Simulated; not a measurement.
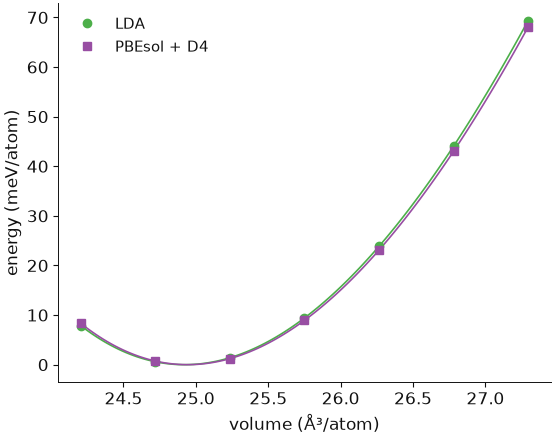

Plotted: energy against volume, with one curve for each functional, for Te₂W (space group Pmn2_1).

Calculation: plane-wave DFT, no spin polarisation; energies at scaled volumes of the given cell, shape and fractions fixed, counted from the fit's minimum, third-order Birch-Murnaghan fit. All runs: no spin polarisation.

- k mesh: 8×5×2
- occupations: Fermi–Dirac
- smearing width: 0.05 eV
- potentials: built-in PAW
- wave cutoff: 420 eV
- density cutoff: 1680 eV

Limits of the calculation: the atomic fractions, and in a volume scan the shape, are frozen while scaling, which makes layered, chain and framework solids too stiff.

The computed values:

LDA:
```
volume (Å³/atom)  energy (meV/atom)
           24.21               7.86
           24.72               0.60
           25.24               1.40
           25.75               9.42
           26.27              23.87
           26.78              44.05
           27.30              69.36
```

PBEsol + D4:
```
volume (Å³/atom)  energy (meV/atom)
           24.21               8.34
           24.72               0.73
           25.24               1.22
           25.75               8.93
           26.27              23.10
           26.78              43.02
           27.30              68.09
```

Wall time of the runs with 12 atoms in the input: LDA single point (7 runs), 53 to 60 s each; PBEsol+D4 single point (7 runs), 55 s to 1.7 min each; LDA equation of state, 6.6 min; PBEsol+D4 equation of state, 8.1 min. They ran on 2 threads of Arm Neoverse V1. This isn't a like-for-like benchmark. The hosts were shared with other jobs. The program was a development build.
